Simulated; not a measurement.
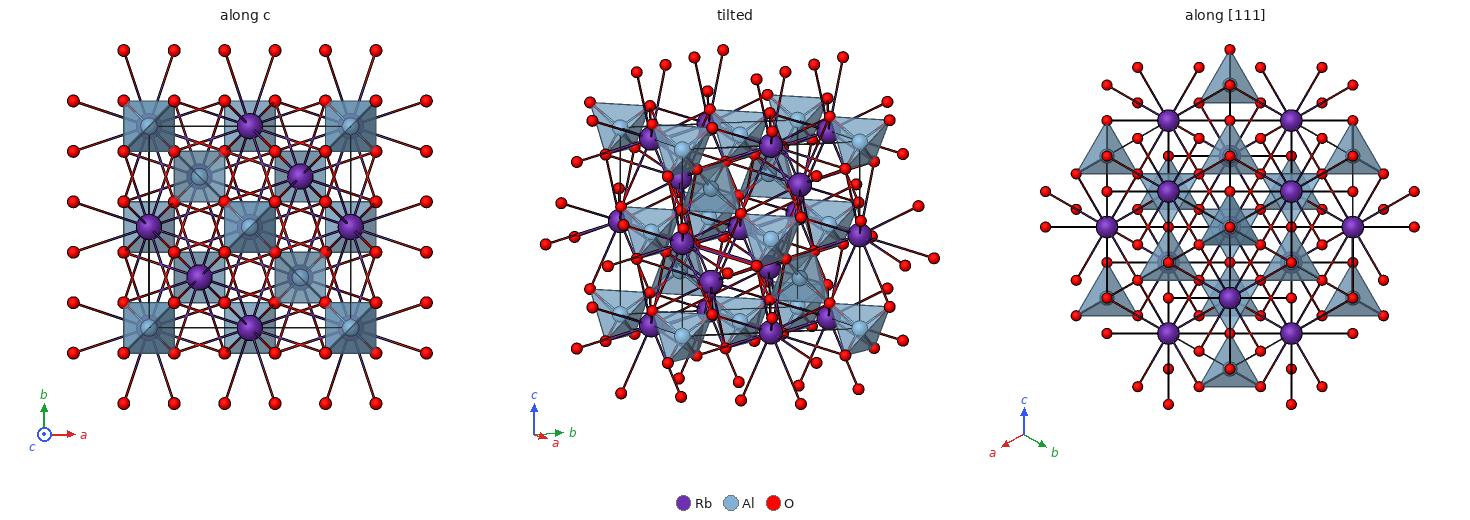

The crystal in a polyhedral representation, seen along the c axis, slightly off an axis and along [111]. The edges of the conventional unit cell are marked. Some neighbours outside the box are added.

The box has a = 7.910 Å, b = 7.910 Å, c = 7.910 Å, α = 90.00°, β = 90.00°, γ = 90.00°.

Bond cut-offs: Al–O up to 2.16 Å, O–Rb up to 3.72 Å (cut-off distances).

The composition is RbAlO$_{2}$.

**Identify the Bravais lattice.**

Face-centred cubic.

**What does the coordination shell of Al look like?**

Each Al has four O in a tetrahedral arrangement at about 1.7 Å.

**What is the topology of the bonding, in broad terms?**

The bonds build a three-dimensional framework.

**What shapes are drawn, and how do they link up?**

The polyhedra are AlO4 tetrahedra; they share corners.

The initial geometry was a structure as deposited in the Crystallography Open Database. Earlier steps of the study may have refined or changed the cell and positions. A calculation with the program used it as input.

At this level of theory the cell isn't at rest (compressed, at 8 GPa), so its distances can differ from those at equilibrium, the more so the softer the solid.

Cost: the PBE single point behind this (8 atoms in its input) took 0.88 s of wall time on 4 threads of Intel Xeon Platinum 8375C (Ice Lake). The command was `dft run input.yaml --threads 4 --pin off --max-ram 5120MiB --backend cpu --events-out ev --progress --plain --runs-dir out`. The host was shared, and the program was a development build.
